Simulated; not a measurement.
System: BAs, space group F-43m (No. 216).

The given structure:
```xyz
2
Lattice="0.0000 2.3567 2.3567 2.3567 0.0000 2.3567 2.3567 2.3567 0.0000" Properties=species:S:1:pos:R:3 pbc="T T T"
B     0.0000    0.0000    0.0000
As    3.5350    3.5350    3.5350
```

Computed with an electronic-structure code: optical phonons of an insulator on the approach to the zone centre along x, y and z with the field of polar modes, imaginary frequencies are negative; plane waves with PAW datasets. Level: PBE, no spin polarisation.

- wave cutoff: 420 eV
- k mesh: 10×10×10
- occupations: fixed
- pressure: 9 GPa

Predict the polar optical modes, transverse and longitudinal, approaching the zone centre along x.

The transverse (TO, twofold) lines lie at 719.4 and the longitudinal (LO) ones at 724.9 cm⁻¹, the same along x, y and z by the cubic symmetry.

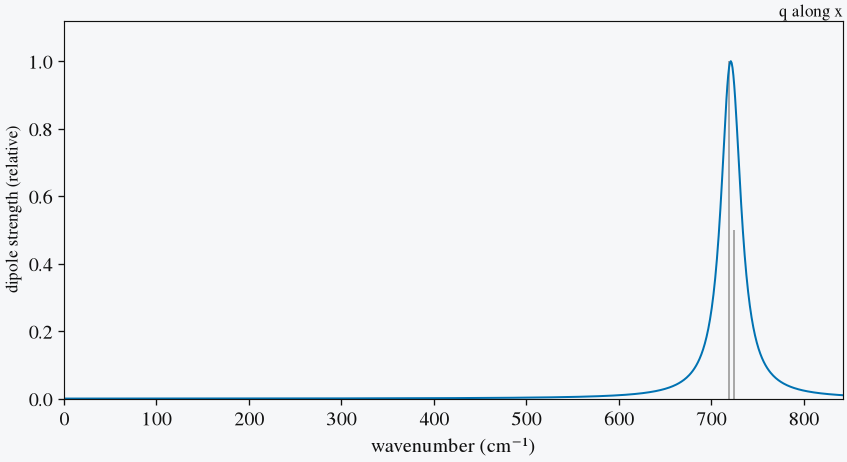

Lines are broadened by Lorentzians of 24 cm⁻¹ full width; the spectrum is scaled to its strongest line.

Limits of the calculation: a crossing between the sampled k points may be missed; response not fully shown to be converged on the k mesh.

Timing: the PBE phonon run behind this took 1.9 min on one thread of AMD EPYC (Zen 3), with a peak memory of 0.58 GiB. The command was `dft run input.yaml --threads 1 --pin off --max-ram 3072MiB --backend cpu --events-out ev --progress --plain --runs-dir out`. The host was shared, so the time is rough. The program was a development build.
